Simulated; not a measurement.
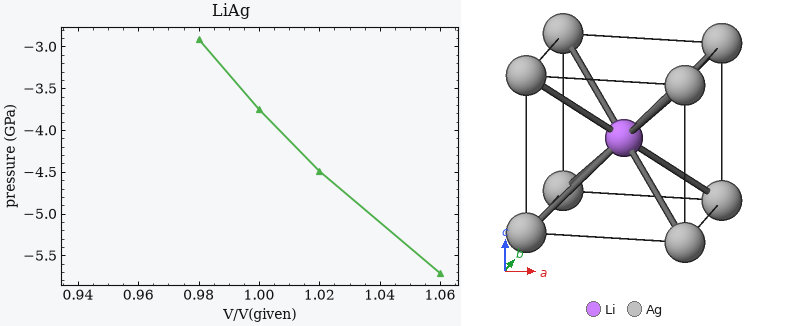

The figure shows the pressure against V/V(given) for LiAg, space group Pm-3m (No. 221). The conventional cell is drawn beside the plot.

Cell as given: a = 3.123 Å, b = 3.123 Å, c = 3.123 Å, α = 90.00°, β = 90.00°, γ = 90.00°; 2 atoms.

Computed with an electronic-structure code: periodic Kohn-Sham DFT of a crystal at fixed atoms, scaled to the stated factor times the given cell; pressure positive in compression. Level: LDA.

method frozen-core PAW; relativity scalar; k mesh 12×12×12; occupations Fermi–Dirac; smearing width 0.05 eV; wave cutoff 420 eV; PAW set soft_2.

V(given) is 15.23 Å³/atom.

The point at V/V(given) 0.941 is left out of the plot. What does the calculation give there?

```csv
V/V(given),pressure (GPa)
0.941,-0.899
```

Note: PAW files made with PBE; the volumes run don't bracket the minimum of the energy, so any equilibrium value is extrapolated.

Run times: 5 timed runs behind this (inputs of 2 atoms) needed 3.1 to 13 s of wall time each (median 3.3 s), on one thread (processor not recorded). The program was a development build.
